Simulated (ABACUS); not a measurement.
# Energy of BN along an even scaling of the cell

System: BN (F-43m, 2 atoms in the cell).
Method: Kohn-Sham DFT of a periodic cell, PBE, PseudoDojo NC SR 0.4.1 PBE standard, no spin polarisation (ABACUS 3.10.1).

The 7 runs differ only in the geometry, by an even scaling of the cell at fixed fractional positions. The structure derives from a Materials Project entry.

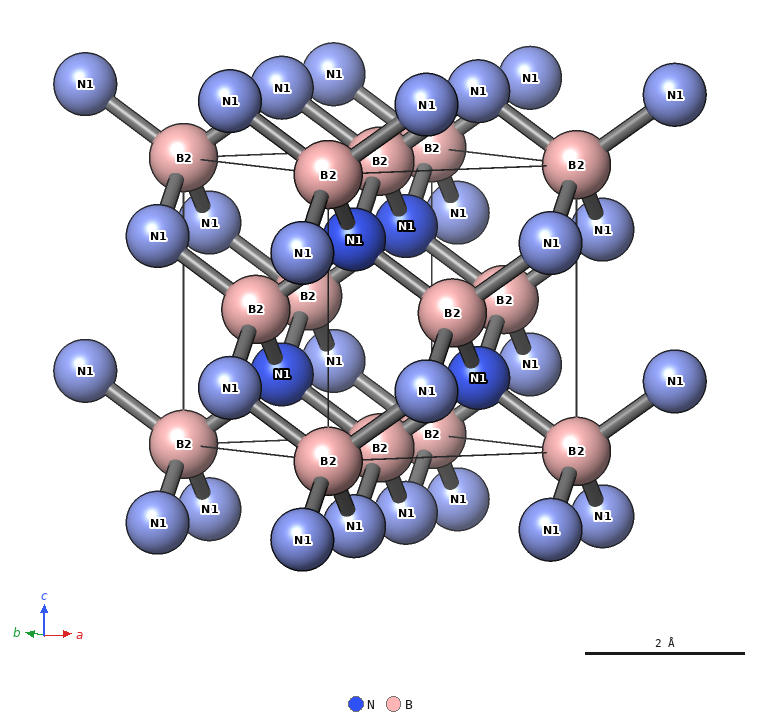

Figure 1. The structure of run 4 (ball-and-stick view of the cell 4 times as large as that of the calculation, set on its symmetry axes, seen at an oblique angle; neighbours outside the cell are drawn fainter; atoms are numbered from 1 in the order of the input).

## Input file of run 4
```
INPUT_PARAMETERS
suffix              BN
calculation         scf
basis_type          pw
pseudo_dir          ./
symmetry            1
dft_functional      pbe
ecutwfc             84
pseudo_rcut         10
nspin               1
nbands              8
ks_solver           dav
smearing_method     fd
smearing_sigma      0.00367493
scf_thr             1e-08
scf_nmax            100
mixing_type         broyden
mixing_beta         0.7
cal_force           1
cal_stress          1
kpar                4
```

## File STRU of run 4
```
ATOMIC_SPECIES
N 14.0070 N.upf
B 10.8100 B.upf

LATTICE_CONSTANT
1.8897261246

LATTICE_VECTORS
0.0000000000 1.8130010000 1.8130010000
1.8130010000 0.0000000000 1.8130010000
1.8130010000 1.8130010000 0.0000000000

ATOMIC_POSITIONS
Direct

N
0.0
1
0.2500000000 0.2500000000 0.2500000000 1 1 1

B
0.0
1
0.0000000000 0.0000000000 0.0000000000 1 1 1
```

## File KPT of run 4
```
K_POINTS
0
Gamma
13 13 13 0 0 0
```

Command:
```bash
OMP_NUM_THREADS=1 mpirun -np 4 abacus > log
```

Run 6 differs from it as follows:
```diff
-0.0000000000 1.8130010000 1.8130010000
-1.8130010000 0.0000000000 1.8130010000
-1.8130010000 1.8130010000 0.0000000000
+0.0000000000 1.8368590123 1.8368590123
+1.8368590123 0.0000000000 1.8368590123
+1.8368590123 1.8368590123 0.0000000000
```

## Results, with one run withheld

```tsv
run	volume per atom (Å³)	free energy per atom, from the lowest run given (meV)	pressure (GPa)	gap on the mesh (eV)
1	5.602	25.40	24.74	4.68
2	5.721	10.51	15.41	4.65
3	5.840	2.24	6.92	4.62
4	5.959	0.00	−0.80	4.60
5	6.078	3.24	−7.84	4.57
6	6.198	?	?	?
7	6.317	24.26	−20.06	4.52
```

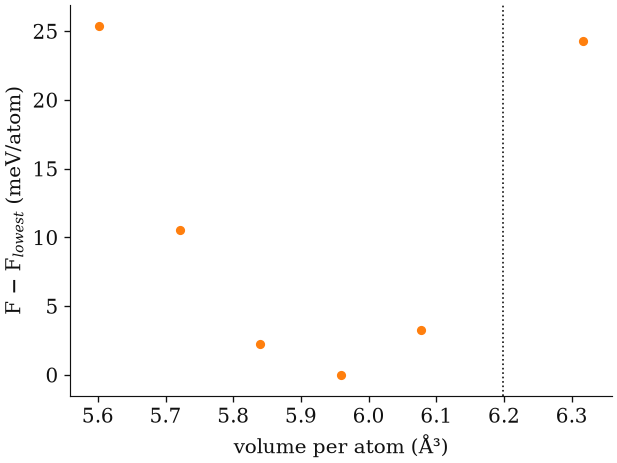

Figure 2. Free energy per atom of the runs given; the dotted line marks run 6.

Estimate the energy of run 6 from the others.

A cubic polynomial in V^(−2/3) (the Birch–Murnaghan form), fitted to the 6 runs given, misses them by at most 0.01 meV per atom. With x = V^(−2/3) − 0.30586 Å⁻², it reads F = 0.20971 + 396.56 x + 1.6685e+05 x² − 48712 x³ (meV per atom). At run 6 it gives 11.52 meV per atom, and the run itself gives 11.48. The slope of the fit gives a pressure −dF/dV of −14.22 GPa there, and the run prints −14.23 GPa. The fit has its minimum at 5.946 Å³ per atom, where V d²F/dV² gives 371 GPa: the bulk modulus at this level, since symmetry fixes the shape and the positions. The gap on the mesh goes, without turning, from 4.68 eV in run 1 to 4.52 eV in run 7; run 6 has 4.54 eV. These are gaps of this functional on this mesh, which can miss the band edges; they aren't the measured gap.

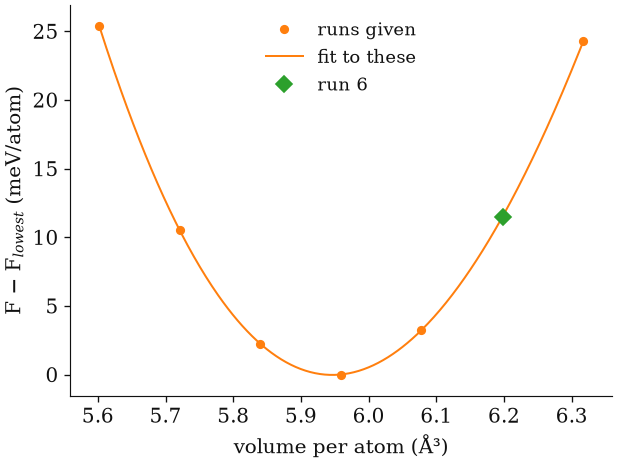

Figure 3. The fit and the withheld run.

## Some lines of the output (run 6)
```
[...]
                          Volume (Bohr^3) = 83.6477
                             Volume (A^3) = 12.3953
 E_Fermi        0.9102920212         12.3851583325
 E_Fermi        1.0138755089         13.7944839838
 E_Fermi        0.9958645325         13.5494320781
 E_Fermi        1.0059945919         13.6872586067
 E_Fermi        1.0064747351         13.6937912900
 E_Fermi        1.0064950865         13.6940681852
 E_KS(sigma->0) -26.8039276208       -364.6861444218
 E_Fermi        1.0064988511         13.6941194057
 final etot is -364.68614442 eV
 EFERMI = 13.694119406 eV
 TOTAL-PRESSURE: -142.253782 KBAR
 !FINAL_ETOT_IS -364.6861444217932444 eV
```

Cost: 7 timed runs behind this (PBE equation of state; inputs of 2 atoms) took 3.5 to 10 s of wall time each (median 6.4 s), on 4 MPI ranks of Intel Xeon Platinum 8259CL (Skylake/Cascade Lake). The hosts were shared, so the times are rough.
